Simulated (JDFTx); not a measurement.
**Geometry relaxation of MnS (part 3 of 4)**

Continued. System: MnS (P6₃mc, 4 atoms in the cell). Method: Kohn-Sham DFT of a periodic cell, LDA, PseudoDojo-SR-LDA-0.4.1-standard, spin-polarised (JDFTx 1.7.0 (patched build)); cutoff 1306.15 eV, 3×3×2 k-mesh, fermi-dirac of 0.05 eV, collinear spins. The structure derives from a Materials Project entry. The settings are looser than a standard set-up, so the numbers are not reference values.

Geometry of the input (Å; fractional positions):
```
3.9536  0.0000  0.0000
-1.9768  3.4239  0.0000
0.0000  0.0000  6.3425
Mn 0.6667  0.3333  0.4988
Mn 0.3333  0.6667  0.9988
S  0.3333  0.6667  0.6262
S  0.6667  0.3333  0.1262
```

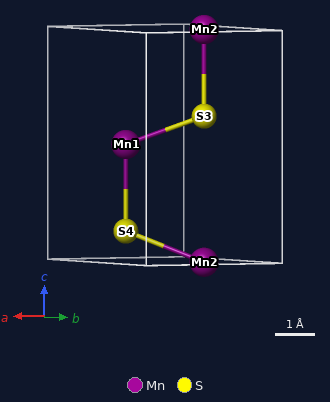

**Figure 1.** The geometry at step 6 of the log (ball-and-stick view of the cell of the calculation, seen at an oblique angle; atoms are numbered from 1 in the order of the input).

Output, continued:
```
-------- Electronic minimization -----------
Will mix electronic density at each iteration.
	FillingsUpdate:  mu: +0.343946973  nElectrons: 42.000000  magneticMoment: [ Abs: 7.62966  Tot: +7.62930 ]
	FillingsUpdate:  mu: +0.344074092  nElectrons: 42.000000  magneticMoment: [ Abs: 7.63262  Tot: +7.63226 ]
SCF: Cycle:  0   F: -228.563429778523584   dF: -5.893e-06   |Residual|: 8.058e-04   |deigs|: 2.108e-06
	FillingsUpdate:  mu: +0.344051632  nElectrons: 42.000000  magneticMoment: [ Abs: 7.63107  Tot: +7.63072 ]
SCF: Cycle:  1   F: -228.563430039758174   dF: -2.612e-07   |Residual|: 2.798e-04   |deigs|: 2.188e-05
	FillingsUpdate:  mu: +0.344055161  nElectrons: 42.000000  magneticMoment: [ Abs: 7.62987  Tot: +7.62952 ]
[... 5 further cycles ...]
SCF: Cycle:  7   F: -228.563430122101380   dF: -3.728e-10   |Residual|: 2.047e-06   |deigs|: 9.461e-08
	FillingsUpdate:  mu: +0.344048831  nElectrons: 42.000000  magneticMoment: [ Abs: 7.62863  Tot: +7.62827 ]
SCF: Cycle:  8   F: -228.563430122334324   dF: -2.329e-10   |Residual|: 1.776e-06   |deigs|: 4.330e-08
SCF: Converged (|Delta E|<1.000000e-09 for 2 iters).

Setting wave functions to eigenvectors of Hamiltonian
# Lattice vectors:
R =
[      6.96158     -3.48079            0  ]
[            0      6.02891            0  ]
[            0            0       11.578  ]
unit cell volume = 485.937

# Strain tensor in Cartesian coordinates:
[   -0.0682082            0            0  ]
[            0   -0.0682082            0  ]
[            0            0    -0.034011  ]

# Stress tensor in Cartesian coordinates [Eh/a0^3]:
[  1.01257e-07            0            0  ]
[            0  1.01257e-07            0  ]
[            0            0 -1.97756e-06  ]

# Ionic positions in lattice coordinates:
ion Mn   0.666666666666667   0.333333333333333   0.498466971990772 1
ion Mn   0.333333333333333   0.666666666666667   0.998466971990771 1
ion S   0.333333333333333   0.666666666666667   0.626531998009229 1
ion S   0.666666666666667   0.333333333333333   0.126531998009229 1

# Forces in Cartesian coordinates:
force Mn   0.000000000000000   0.000000000000000  -0.000103037249078 1
force Mn  -0.000000000000000  -0.000000000000000  -0.000103037249078 1
force S   0.000000000000000  -0.000000000000000   0.000105037580693 1
force S   0.000000000000000   0.000000000000000   0.000105037580693 1

# Energy components:
   Eewald =     -135.2603738371284123
       EH =       77.4455405690168561
     Eloc =     -231.6927625502328283
      Enl =      -12.3702250937892160
      Exc =      -42.6878242898064642
 Exc_core =       11.1910320501793485
       KE =      104.8125587425438141
-------------------------------------
     Etot =     -228.5620544092169268
       TS =        0.0013757131173973
-------------------------------------
        F =     -228.5634301223343243

LatticeMinimize: Iter:   8  F: -228.563430122334324  |grad|_K:  2.380e-04  alpha:  1.000e+00  linmin: -3.228e-01

#--- Lowdin population analysis ---
# oxidation-state Mn +0.772 +0.772
# magnetic-moments Mn +3.590 +3.590
# oxidation-state S -0.555 -0.555
# magnetic-moments S +0.153 +0.153

-------- Electronic minimization -----------
Will mix electronic density at each iteration.
	FillingsUpdate:  mu: +0.344048831  nElectrons: 42.000000  magneticMoment: [ Abs: 7.62916  Tot: +7.62880 ]
	FillingsUpdate:  mu: +0.343965460  nElectrons: 42.000000  magneticMoment: [ Abs: 7.62863  Tot: +7.62827 ]
SCF: Cycle:  0   F: -228.563430801486788   dF: -5.814e-06   |Residual|: 6.390e-04   |deigs|: 2.080e-06
	FillingsUpdate:  mu: +0.343964040  nElectrons: 42.000000  magneticMoment: [ Abs: 7.62746  Tot: +7.62710 ]
SCF: Cycle:  1   F: -228.563431058429614   dF: -2.569e-07   |Residual|: 2.390e-04   |deigs|: 1.154e-05
	FillingsUpdate:  mu: +0.343957380  nElectrons: 42.000000  magneticMoment: [ Abs: 7.62659  Tot: +7.62623 ]
[... 4 further cycles ...]
SCF: Cycle:  6   F: -228.563431133455452   dF: -8.246e-10   |Residual|: 4.117e-06   |deigs|: 1.321e-07
	FillingsUpdate:  mu: +0.343958123  nElectrons: 42.000000  magneticMoment: [ Abs: 7.62585  Tot: +7.62548 ]
SCF: Cycle:  7   F: -228.563431133983585   dF: -5.281e-10   |Residual|: 1.955e-06   |deigs|: 1.813e-07
SCF: Converged (|Delta E|<1.000000e-09 for 2 iters).

Setting wave functions to eigenvectors of Hamiltonian
# Lattice vectors:
R =
[      6.95932     -3.47966            0  ]
[            0      6.02695            0  ]
[            0            0      11.5863  ]
unit cell volume = 485.971

# Strain tensor in Cartesian coordinates:
[   -0.0685107            0            0  ]
[            0   -0.0685107            0  ]
[            0            0   -0.0333158  ]

# Stress tensor in Cartesian coordinates [Eh/a0^3]:
[  4.31885e-07            0            0  ]
[            0  4.31885e-07            0  ]
[            0            0 -2.55883e-07  ]

# Ionic positions in lattice coordinates:
ion Mn   0.666666666666667   0.333333333333333   0.498312694632095 1
ion Mn   0.333333333333333   0.666666666666667   0.998312694632095 1
ion S   0.333333333333333   0.666666666666667   0.626686275367905 1
ion S   0.666666666666667   0.333333333333333   0.126686275367905 1

# Forces in Cartesian coordinates:
force Mn   0.000000000000000   0.000000000000000  -0.000046706052739 1
force Mn  -0.000000000000000  -0.000000000000000  -0.000046706052739 1
force S   0.000000000000000   0.000000000000000   0.000048398073775 1
force S   0.000000000000000  -0.000000000000000   0.000048398073775 1

# Energy components:
   Eewald =     -135.2592906523737497
       EH =       77.4452599643349657
     Eloc =     -231.6931181960254946
      Enl =      -12.3702092324473565
      Exc =      -42.6875123172295758
 Exc_core =       11.1910320605585483
       KE =      104.8117917904561835
-------------------------------------
     Etot =     -228.5620465827264525
       TS =        0.0013845512571434
-------------------------------------
        F =     -228.5634311339835847

LatticeMinimize: Iter:   9  F: -228.563431133983585  |grad|_K:  1.026e-04  alpha:  1.000e+00  linmin: -4.588e-01

#--- Lowdin population analysis ---
# oxidation-state Mn +0.772 +0.772
# magnetic-moments Mn +3.590 +3.590
# oxidation-state S -0.555 -0.555
# magnetic-moments S +0.153 +0.153

-------- Electronic minimization -----------
Will mix electronic density at each iteration.
	FillingsUpdate:  mu: +0.343958123  nElectrons: 42.000000  magneticMoment: [ Abs: 7.62316  Tot: +7.62279 ]
	FillingsUpdate:  mu: +0.344097447  nElectrons: 42.000000  magneticMoment: [ Abs: 7.62585  Tot: +7.62548 ]
SCF: Cycle:  0   F: -228.563431212013882   dF: -1.650e-06   |Residual|: 4.779e-04   |deigs|: 5.577e-07
	FillingsUpdate:  mu: +0.344079693  nElectrons: 42.000000  magneticMoment: [ Abs: 7.62464  Tot: +7.62428 ]
SCF: Cycle:  1   F: -228.563431300074029   dF: -8.806e-08   |Residual|: 1.650e-04   |deigs|: 1.648e-05
	FillingsUpdate:  mu: +0.344081305  nElectrons: 42.000000  magneticMoment: [ Abs: 7.62363  Tot: +7.62327 ]
[... 3 further cycles ...]
SCF: Cycle:  5   F: -228.563431326300389   dF: -8.104e-10   |Residual|: 4.864e-06   |deigs|: 1.073e-06
	FillingsUpdate:  mu: +0.344075440  nElectrons: 42.000000  magneticMoment: [ Abs: 7.62254  Tot: +7.62217 ]
SCF: Cycle:  6   F: -228.563431326665267   dF: -3.649e-10   |Residual|: 2.882e-06   |deigs|: 2.721e-07
SCF: Converged (|Delta E|<1.000000e-09 for 2 iters).

Setting wave functions to eigenvectors of Hamiltonian
# Lattice vectors:
R =
[      6.95727     -3.47864            0  ]
[            0      6.02517            0  ]
[            0            0      11.5891  ]
unit cell volume = 485.8

# Strain tensor in Cartesian coordinates:
[    -0.068785            0            0  ]
[            0    -0.068785            0  ]
[            0            0   -0.0330874  ]

# Stress tensor in Cartesian coordinates [Eh/a0^3]:
[ -3.08316e-07            0            0  ]
[            0 -3.08316e-07            0  ]
[            0            0 -5.90468e-07  ]

# Ionic positions in lattice coordinates:
ion Mn   0.666666666666667   0.333333333333333   0.498232752069138 1
ion Mn   0.333333333333333   0.666666666666667   0.998232752069138 1
ion S   0.333333333333333   0.666666666666667   0.626766217930862 1
ion S   0.666666666666667   0.333333333333333   0.126766217930862 1

# Forces in Cartesian coordinates:
force Mn  -0.000000000000000  -0.000000000000000  -0.000025341212604 1
force Mn   0.000000000000000   0.000000000000000  -0.000025341212604 1
force S  -0.000000000000000  -0.000000000000000   0.000022791305130 1
force S   0.000000000000000   0.000000000000000   0.000022791305130 1

# Energy components:
   Eewald =     -135.2762817082821414
       EH =       77.4350323540538596
     Eloc =     -231.6661783054940713
      Enl =      -12.3697873813432739
      Exc =      -42.6876912155804931
 Exc_core =       11.1910320663759038
       KE =      104.8118362964505650
-------------------------------------
     Etot =     -228.5620378938196495
       TS =        0.0013934328456193
-------------------------------------
        F =     -228.5634313266652669

LatticeMinimize: Iter:  10  F: -228.563431326665267  |grad|_K:  6.439e-05  alpha:  1.000e+00  linmin: -9.982e-02

#--- Lowdin population analysis ---
# oxidation-state Mn +0.771 +0.771
# magnetic-moments Mn +3.588 +3.588
# oxidation-state S -0.554 -0.554
# magnetic-moments S +0.153 +0.153

-------- Electronic minimization -----------
Will mix electronic density at each iteration.
	FillingsUpdate:  mu: +0.344075440  nElectrons: 42.000000  magneticMoment: [ Abs: 7.62515  Tot: +7.62478 ]
	FillingsUpdate:  mu: +0.343900440  nElectrons: 42.000000  magneticMoment: [ Abs: 7.62253  Tot: +7.62217 ]
SCF: Cycle:  0   F: -228.563431276967947   dF: -5.274e-07   |Residual|: 2.301e-04   |deigs|: 1.851e-07
	FillingsUpdate:  mu: +0.343915078  nElectrons: 42.000000  magneticMoment: [ Abs: 7.62269  Tot: +7.62232 ]
SCF: Cycle:  1   F: -228.563431315392762   dF: -3.842e-08   |Residual|: 8.865e-05   |deigs|: 1.520e-05
	FillingsUpdate:  mu: +0.343909339  nElectrons: 42.000000  magneticMoment: [ Abs: 7.62291  Tot: +7.62254 ]
[... 2 further cycles ...]
SCF: Cycle:  4   F: -228.563431325243357   dF: -6.505e-10   |Residual|: 5.722e-06   |deigs|: 9.886e-07
	FillingsUpdate:  mu: +0.343913825  nElectrons: 42.000000  magneticMoment: [ Abs: 7.62326  Tot: +7.62288 ]
SCF: Cycle:  5   F: -228.563431325567819   dF: -3.245e-10   |Residual|: 2.679e-06   |deigs|: 5.985e-07
SCF: Converged (|Delta E|<1.000000e-09 for 2 iters).

Setting wave functions to eigenvectors of Hamiltonian
LatticeMinimize: 	Wolfe criterion not satisfied: alpha: 1  (E-E0)/|gdotd0|: 0.00769427  gdotd/gdotd0: -0.954455 (taking cubic step)

-------- Electronic minimization -----------
Will mix electronic density at each iteration.
	FillingsUpdate:  mu: +0.343913825  nElectrons: 42.000000  magneticMoment: [ Abs: 7.62194  Tot: +7.62156 ]
	FillingsUpdate:  mu: +0.344003548  nElectrons: 42.000000  magneticMoment: [ Abs: 7.62327  Tot: +7.62290 ]
SCF: Cycle:  0   F: -228.563431347993856   dF: -1.358e-07   |Residual|: 1.166e-04   |deigs|: 4.661e-08
	FillingsUpdate:  mu: +0.343996022  nElectrons: 42.000000  magneticMoment: [ Abs: 7.62319  Tot: +7.62282 ]
SCF: Cycle:  1   F: -228.563431358249574   dF: -1.026e-08   |Residual|: 4.551e-05   |deigs|: 7.826e-06
	FillingsUpdate:  mu: +0.343998842  nElectrons: 42.000000  magneticMoment: [ Abs: 7.62308  Tot: +7.62271 ]
SCF: Cycle:  2   F: -228.563431359856878   dF: -1.607e-09   |Residual|: 2.229e-05   |deigs|: 4.421e-06
	FillingsUpdate:  mu: +0.343996755  nElectrons: 42.000000  magneticMoment: [ Abs: 7.62300  Tot: +7.62263 ]
SCF: Cycle:  3   F: -228.563431360464847   dF: -6.080e-10   |Residual|: 8.956e-06   |deigs|: 1.970e-06
	FillingsUpdate:  mu: +0.343997036  nElectrons: 42.000000  magneticMoment: [ Abs: 7.62293  Tot: +7.62256 ]
SCF: Cycle:  4   F: -228.563431360597548   dF: -1.327e-10   |Residual|: 3.047e-06   |deigs|: 5.718e-07
SCF: Converged (|Delta E|<1.000000e-09 for 2 iters).

Setting wave functions to eigenvectors of Hamiltonian
# Lattice vectors:
R =
[      6.95735     -3.47868            0  ]
[            0      6.02524            0  ]
[            0            0      11.5907  ]
unit cell volume = 485.881

# Strain tensor in Cartesian coordinates:
[   -0.0687745            0            0  ]
[            0   -0.0687745            0  ]
[            0            0   -0.0329475  ]

# Stress tensor in Cartesian coordinates [Eh/a0^3]:
[  8.24715e-08            0            0  ]
[            0  8.24715e-08            0  ]
[            0            0  2.33537e-08  ]

# Ionic positions in lattice coordinates:
ion Mn   0.666666666666667   0.333333333333333   0.498210589947085 1
ion Mn   0.333333333333333   0.666666666666667   0.998210589947084 1
ion S   0.333333333333333   0.666666666666667   0.626788380052916 1
ion S   0.666666666666667   0.333333333333333   0.126788380052916 1

# Forces in Cartesian coordinates:
force Mn   0.000000000000000   0.000000000000000  -0.000004219960832 1
force Mn   0.000000000000000  -0.000000000000000  -0.000004219960832 1
force S   0.000000000000000  -0.000000000000000   0.000011556051499 1
force S   0.000000000000000  -0.000000000000000   0.000011556051499 1

# Energy components:
   Eewald =     -135.2690270353514848
       EH =       77.4390500310389456
     Eloc =     -231.6771702815876779
      Enl =      -12.3699513754427244
      Exc =      -42.6875064147865118
 Exc_core =       11.1910320677690809
       KE =      104.8115343430086313
-------------------------------------
     Etot =     -228.5620386653517357
       TS =        0.0013926952458079
-------------------------------------
        F =     -228.5634313605975478

LatticeMinimize: Iter:  11  F: -228.563431360597548  |grad|_K:  1.723e-05  alpha:  4.883e-01  linmin: -1.722e-01
LatticeMinimize: Converged (|Delta F|<1.000000e-06 for 2 iters).

#--- Lowdin population analysis ---
# oxidation-state Mn +0.771 +0.771
# magnetic-moments Mn +3.588 +3.588
# oxidation-state S -0.555 -0.555
# magnetic-moments S +0.153 +0.153

Dumping 'run.eigStats' ...
	eMin: -2.601655 at state 0 ( [ +0.000000 +0.000000 +0.000000 ] spin 1 )
	HOMO: +0.342425 at state 8 ( [ +0.000000 +0.333333 +0.000000 ] spin -1 )
	mu  : +0.343997
	LUMO: +0.345442 at state 10 ( [ +0.333333 +0.333333 +0.000000 ] spin -1 )
	eMax: +0.717394 at state 10 ( [ +0.333333 +0.333333 +0.000000 ] spin -1 )
	HOMO-LUMO gap: +0.003016
	Optical gap  : +0.004622 at state 10 ( [ +0.333333 +0.333333 +0.000000 ] spin -1 )
Done!
```

Trajectory as extended XYZ (Å, eV, eV/Å), 12 frames, from step=0 to step=11:
```
4
Lattice="3.9536 0.0000 0.0000 -1.9768 3.4239 0.0000 0.0000 0.0000 6.3425" Properties=species:S:1:pos:R:3:forces:R:3 step=0 energy=-6219.28119
Mn    1.9768    1.1413    3.1639    0.0000   0.0000   0.2725
Mn    0.0000    2.2826    6.3352    0.0000   0.0000   0.2725
S     0.0000    2.2826    3.9714    0.0000   0.0000  -0.2726
S     1.9768    1.1413    0.8001    0.0000   0.0000  -0.2726
4
Lattice="3.9140 0.0000 0.0000 -1.9570 3.3896 0.0000 0.0000 0.0000 6.3042" Properties=species:S:1:pos:R:3:forces:R:3 step=1 energy=-6219.35854
Mn    1.9570    1.1299    3.1644    0.0000   0.0000   0.1241
Mn    0.0000    2.2597    6.3165    0.0000   0.0000   0.1241
S     0.0000    2.2597    3.9279    0.0000   0.0000  -0.1237
S     1.9570    1.1299    0.7758    0.0000   0.0000  -0.1237
4
Lattice="3.8262 0.0000 0.0000 -1.9131 3.3136 0.0000 0.0000 0.0000 6.1830" Properties=species:S:1:pos:R:3:forces:R:3 step=2 energy=-6219.45983
Mn    1.9131    1.1045    3.1168    0.0000   0.0000  -0.0763
Mn    0.0000    2.2090    6.2083    0.0000   0.0000  -0.0763
S     0.0000    2.2090    3.8390    0.0000   0.0000   0.0766
S     1.9131    1.1045    0.7475    0.0000   0.0000   0.0766
4
Lattice="3.7653 0.0000 0.0000 -1.8827 3.2609 0.0000 0.0000 0.0000 6.1145" Properties=species:S:1:pos:R:3:forces:R:3 step=3 energy=-6219.49616
Mn    1.8827    1.0870    3.0749    0.0000   0.0000  -0.0226
Mn    0.0000    2.1739    6.1321    0.0000   0.0000  -0.0226
S     0.0000    2.1739    3.8039    0.0000   0.0000   0.0225
S     1.8827    1.0870    0.7466    0.0000   0.0000   0.0225
4
Lattice="3.6925 0.0000 0.0000 -1.8463 3.1978 0.0000 0.0000 0.0000 6.0863" Properties=species:S:1:pos:R:3:forces:R:3 step=4 energy=-6219.51844
Mn    1.8463    1.0659    3.0580    0.0000   0.0000  -0.2126
Mn    0.0000    2.1319    6.1012    0.0000   0.0000  -0.2126
S     0.0000    2.1319    3.7891    0.0000   0.0000   0.2124
S     1.8463    1.0659    0.7459    0.0000   0.0000   0.2124
4
Lattice="3.6740 0.0000 0.0000 -1.8370 3.1818 0.0000 0.0000 0.0000 6.0808" Properties=species:S:1:pos:R:3:forces:R:3 step=5 energy=-6219.52386
Mn    1.8370    1.0606    3.0355    0.0000   0.0000  -0.0301
Mn    0.0000    2.1212    6.0759    0.0000   0.0000  -0.0301
S     0.0000    2.1212    3.8054    0.0000   0.0000   0.0303
S     1.8370    1.0606    0.7650    0.0000   0.0000   0.0303
4
Lattice="3.6793 0.0000 0.0000 -1.8396 3.1864 0.0000 0.0000 0.0000 6.1032" Properties=species:S:1:pos:R:3:forces:R:3 step=6 energy=-6219.52676
Mn    1.8397    1.0621    3.0436    0.0000   0.0000  -0.0041
Mn    0.0000    2.1242    6.0952    0.0000   0.0000  -0.0041
S     0.0000    2.1242    3.8225    0.0000   0.0000   0.0042
S     1.8397    1.0621    0.7709    0.0000   0.0000   0.0042
4
Lattice="3.6854 0.0000 0.0000 -1.8427 3.1916 0.0000 0.0000 0.0000 6.1243" Properties=species:S:1:pos:R:3:forces:R:3 step=7 energy=-6219.52774
Mn    1.8427    1.0639    3.0538    0.0000   0.0000  -0.0106
Mn    0.0000    2.1278    6.1159    0.0000   0.0000  -0.0106
S     0.0000    2.1278    3.8361    0.0000   0.0000   0.0106
S     1.8427    1.0639    0.7739    0.0000   0.0000   0.0106
4
Lattice="3.6839 0.0000 0.0000 -1.8420 3.1904 0.0000 0.0000 0.0000 6.1268" Properties=species:S:1:pos:R:3:forces:R:3 step=8 energy=-6219.52778
Mn    1.8420    1.0635    3.0540    0.0000   0.0000  -0.0053
Mn    0.0000    2.1269    6.1174    0.0000   0.0000  -0.0053
S     0.0000    2.1269    3.8386    0.0000   0.0000   0.0054
S     1.8420    1.0635    0.7752    0.0000   0.0000   0.0054
4
Lattice="3.6827 0.0000 0.0000 -1.8414 3.1893 0.0000 0.0000 0.0000 6.1312" Properties=species:S:1:pos:R:3:forces:R:3 step=9 energy=-6219.52781
Mn    1.8414    1.0631    3.0553    0.0000   0.0000  -0.0024
Mn    0.0000    2.1262    6.1209    0.0000   0.0000  -0.0024
S     0.0000    2.1262    3.8423    0.0000   0.0000   0.0025
S     1.8414    1.0631    0.7767    0.0000   0.0000   0.0025
4
Lattice="3.6816 0.0000 0.0000 -1.8408 3.1884 0.0000 0.0000 0.0000 6.1327" Properties=species:S:1:pos:R:3:forces:R:3 step=10 energy=-6219.52781
Mn    1.8408    1.0628    3.0555    0.0000   0.0000  -0.0013
Mn    0.0000    2.1256    6.1218    0.0000   0.0000  -0.0013
S     0.0000    2.1256    3.8438    0.0000   0.0000   0.0012
S     1.8408    1.0628    0.7774    0.0000   0.0000   0.0012
4
Lattice="3.6817 0.0000 0.0000 -1.8408 3.1884 0.0000 0.0000 0.0000 6.1335" Properties=species:S:1:pos:R:3:forces:R:3 step=11 energy=-6219.52781
Mn    1.8408    1.0628    3.0558    0.0000   0.0000  -0.0002
Mn    0.0000    2.1256    6.1226    0.0000   0.0000  -0.0002
S     0.0000    2.1256    3.8444    0.0000   0.0000   0.0006
S     1.8408    1.0628    0.7777    0.0000   0.0000   0.0006
```

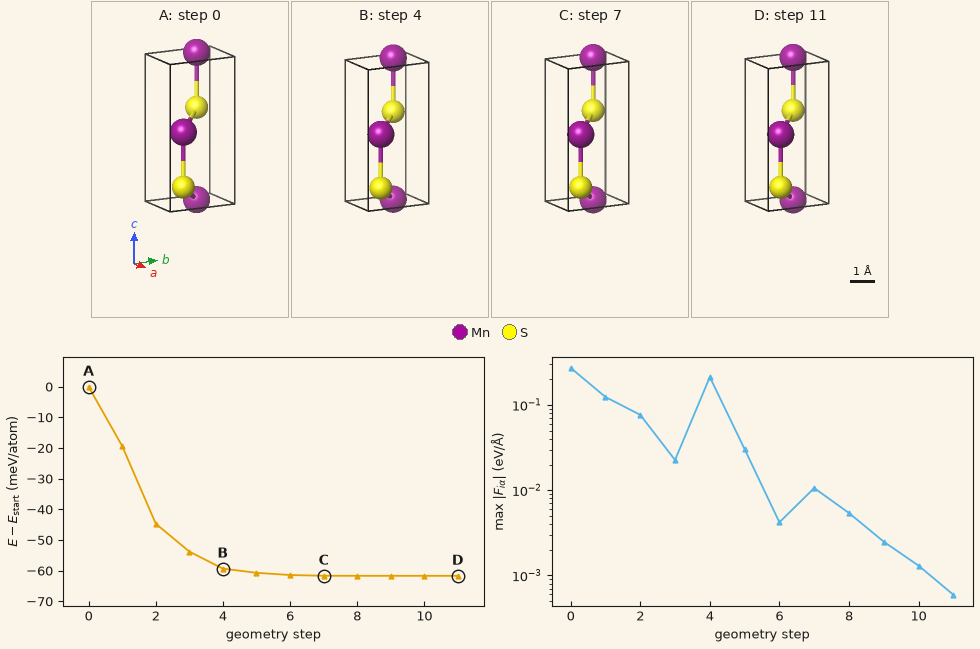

**Figure 2.** Frames of the relaxation (ball-and-stick view of the cell of the calculation, seen slightly off an axis) above the curves, on which the letters mark them (steps are counted from 0).

The command was `jdftx -c 2 -i MnS.in -o MnS.out`.
